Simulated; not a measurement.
# TiO$_{2}$: a failed or faulty run and its cure

System: TiO$_{2}$ (I4₁/amd, 6 atoms in the cell).
Method of run A: DFT, PBE, plane waves, PAW, Ueff = 4 eV on Ti d.

The structure derives from a Materials Project entry. Text and figures count atoms from 1; the logs count them from 0 in places.

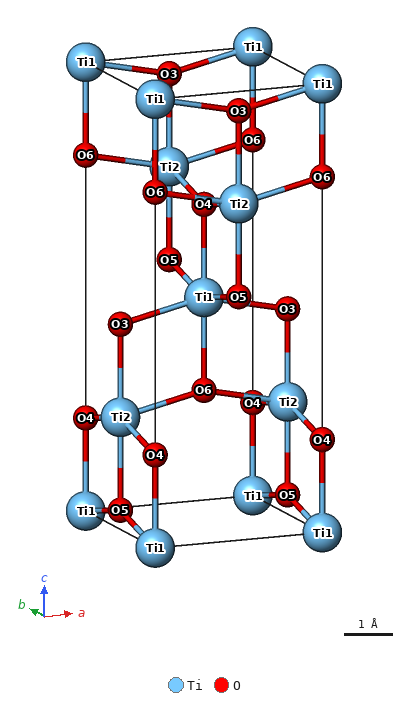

The input geometry (ball-and-stick view of the cell 2 times as large as that of the calculation, set on its symmetry axes, seen slightly off an axis; atoms are numbered from 1 in the order of the input). Near neighbours in the crystal (not all of them lie inside the picture): Ti has 6 O at 1.94 to 1.99 Å; O has 3 Ti at 1.94 to 1.99 Å.

### The input, run A
```yaml
crystal:
  lattice:
    - [-1.89126984, 1.89126984, 4.8075107874]
    - [1.89126984, -1.89126984, 4.8075107874]
    - [1.89126984, 1.89126984, -4.8075107874]
  atoms:
    - { symbol: Ti, position: [0.0, 0.0, 0.0] }
    - { symbol: Ti, position: [0.75, 0.25, 0.5] }
    - { symbol: O, position: [0.95715212, 0.45715212, 0.5] }
    - { symbol: O, position: [0.20715212, 0.20715212, 0.0] }
    - { symbol: O, position: [0.54284788, 0.04284788, 0.5] }
    - { symbol: O, position: [0.79284788, 0.79284788, 0.0] }
basis:
  ecutwfc: 420
kpoints:
  mp_grid: { grid: [8, 8, 8] }
hamiltonian:
  xc: pbe
  hubbard: { sites: [{ species: Ti, l: d, u_eff: 4.0 }] }
scf:
  max_iter: 75
output:
  forces: true
  eigenvalues: true
  stress: true
relax:
  adjacent_minimum: "off"
  f_tol: 0.005
  max_steps: 80
  cell: { stress_tol: 0.05 }
```

Launched with:
```bash
dft run input.yaml --threads 1 --pin off --max-ram 2560MiB --backend cpu --events-out ev --progress --plain --runs-dir out
```

Hardware: 1 thread of Arm Neoverse V2, 24 GiB of memory available, shared host.

### Output (run A)
```
Error: YAML parse error: `scf.occupations.method` is required: fixed only where the cell keeps a band gap throughout the run, explicit beside scf.occupations.values (under evaluate: without them), else a smearing such as fermi_dirac (scf.occupations.width is optional; its entry in the input reference gives the default)
```

Question: Diagnose this run and give a change of the input that cures it.

Answer: A setting was made wrong on purpose: no occupation method (`scf.occupations`). The program refused the input: “YAML parse error: `scf.occupations.method` is required: fixed only where the cell keeps a band gap throughout the run, explicit beside scf.occupations.values (under evaluate: without them), else a smearing such as fermi_dirac (scf.occupations.width is optional; its entry in the input reference gives the default)”

A run of the same system that converges differs from this input as follows (lines with − go, lines with + come):
```diff
-  max_iter: 75
+  occupations: { method: gaussian, width: 0.02 }
```

### Output, shortened to warnings, some set-up lines, iterations and results (run B)
```
Basis set: ecut = 420 eV, 1333 PW (Γ), FFT grids on a1+a3, a2+a3, a3, exchange–correlation on 54×54×80 points (8 copies of the dense FFT grid, shifted against one another)
Symmetry: 16 space group operations
k-points: 59 of 512
Initial density: superposition of atomic densities (chi_scale 0.1, normalization cell, long waves of neutral atoms under a Hubbard term (reshape's long-wave potential 0.00 eV rms, cloud 2.26 Å wide))
[...]
SCF iter   1: F=—  HF=-7271.742569 eV  |F-HF|=—  |Δ(HF+E_count)|=         —  Δρ=9.29e-2  dr2=6.30e0  ethr=3.10e-3  ⟨swp⟩=5.2  Hψ=7114  notcnv=0
SCF iter   2: F=—  HF=-7272.208505 eV  |F-HF|=—  |Δ(HF+E_count)|=   4.66e-1  Δρ=1.26e-1  dr2=1.00e1  ethr=3.10e-3  ⟨swp⟩=3.0  Hψ=4013  notcnv=0  defer=103
SCF iter   3: F=—  HF=-7270.711142 eV  |F-HF|=—  |Δ(HF+E_count)|=    1.50e0  Δρ=2.69e-2  dr2=3.99e-1  ethr=3.10e-3  ⟨swp⟩=4.1  Hψ=3869  notcnv=0  defer=103
SCF iter   4: F=—  HF=-7270.775851 eV  |F-HF|=—  |Δ(HF+E_count)|=   6.47e-2  Δρ=9.40e-3  dr2=2.53e-2  ethr=8.31e-4  ⟨swp⟩=2.5  Hψ=2920  notcnv=0  defer=99
SCF iter   5: F=—  HF=-7270.802932 eV  |F-HF|=—  |Δ(HF+E_count)|=   2.71e-2  Δρ=1.98e-3  dr2=1.38e-3  ethr=5.27e-5  ⟨swp⟩=2.6  Hψ=2850  notcnv=0  defer=99
[... 52 lines ...]
SCF iter   4: F=—  HF=-7270.852809 eV  |F-HF|=—  |Δ(HF+E_count)|=   2.97e-8  Δρ=1.14e-6  dr2=1.42e-9  ethr=2.46e-11  ⟨swp⟩=2.0  Hψ=2384  notcnv=0
SCF iter   5: F=—  HF=-7270.852809 eV  |F-HF|=—  |Δ(HF+E_count)|=   3.96e-9  Δρ=4.32e-7  dr2=1.63e-10  ethr=2.97e-12  ⟨swp⟩=2.0  Hψ=2578  notcnv=0
SCF iter   6: F=-7270.852809 eV  HF=-7270.852809 eV  |F-HF|=9.09e-13  |Δ(HF+E_count)|=   1.38e-9  Δρ=5.63e-8  dr2=1.35e-12  ethr=1.00e-12  ⟨swp⟩=5.0  Hψ=6011  notcnv=0
SCF 8 converged in 6 iterations: F = -7270.852809 eV  dr2 = 1.35e-12
relax step   8: F+E_penalty+E_count = -7270.85280882 eV  Δ(F+E_penalty+E_count) = -4.508e-4 eV  max|allowed force component| = 2.205e-4 eV/Å  Δτ_max = 0.0000 Å  P = +0.017 …
basis re-selected at this cell: Δ(F+E_penalty+E_count) = -4.508e-4 eV, ΔP = +0.005 GPa vs the last step (what re-selecting the basis moved, of the pressure what is left beyond the Pulay correction that the steps carried, after the strain that the cell walked since its last selection, with what the …
SCF converged after 6 iterations
Free energy (F): -7270.852809 eV
Harris-Foulkes:  -7270.852809 eV  (|F-HF|=9.09e-13)
Internal energy: -7270.852809 eV  (E = F + TS)
E sigma→0 (E₀):  -7270.852809 eV
Fermi energy:    8.343302 eV
--- Per-component energies (eV) ---
  E_band       = -483.647447
  E_kinetic    = 1243.288374
  E_local      = -3641.429804  (includes V_loc(G=0)·N_el)
  E_nonlocal   = 193.461529
  E_hartree    = 1406.333735
  E_xc         = -492.387239
  E_vxc        = -623.421702  (∫ρ·V_xc dr)
  E_hubbard    = 6.411478  (on-site DFT+U / exact-exchange correction)
  E_vhub       = 4.502327  (the Hubbard potential's part of the band-sum identity)
  E_paw        = -2720.053745  (= ΣΔE_a)
  E_vpaw       = -472.725954  (= ΣTr[D̂ρ^β])
  E_aug_tail   = 0.010304  (compensation charges beyond the density's cutoff)
  E_ewald      = -3266.487441
  E_smearing   = -0.000000  (= −TS)
  E_closure    = -0.000000  (closes the sum)
  Σ components = -7270.852809   (vs F -7270.852809, Δ=0.00e0)
--- Forces (eV/Å), atoms counted from 1 ---
  atom   1  Ti     0.00000000     0.00000000     0.00000000
  atom   2  Ti     0.00000000     0.00000000     0.00000000
  atom   3  O      0.00000000     0.00000000    -0.00022051
  atom   4  O      0.00000000    -0.00000000    -0.00022051
  atom   5  O      0.00000000    -0.00000000     0.00022051
  atom   6  O      0.00000000     0.00000000     0.00022051
  max |Σ_I F_I| component: 3.25e-18 eV/Å
--- Stress (GPa, compression-positive) ---
        0.009873       0.000000      -0.000000
        0.000000       0.009873      -0.000000
        0.000000       0.000000       0.031201
  P = ⅓ Tr σ = 0.0170 GPa (0.170 kbar)
Occupation matrices written to [file]
--- Relaxed structure (6 steps of the walk, 6 accepted, 2 SCFs on fresh bases) ---
  F+E_penalty+E_count = -7270.85280882 eV   max|allowed force component| = 2.205e-4 eV/Å   (the final SCF, on the basis selected at the relaxed cell)
  cell:  # Å, volume = 71.2465 Å³
    - [-1.9090003629979688, 1.9090003629979688, 4.887556440079707]
[...]
```

### The two runs side by side

| quantity | run A | run B |
| --- | --- | --- |
| outcome | refused | converged |
| free energy per atom (eV) | – | −1211.8088 |
| gap on the mesh (eV) | – | 2.65 |
| pressure (GPa) | – | 0.02 |
| volume per atom (Å³) | – | 11.87 |
| largest force (eV/Å) | – | 0.000 |
| SCF iterations | – | 46 |
| irreducible k-points | – | 59 |
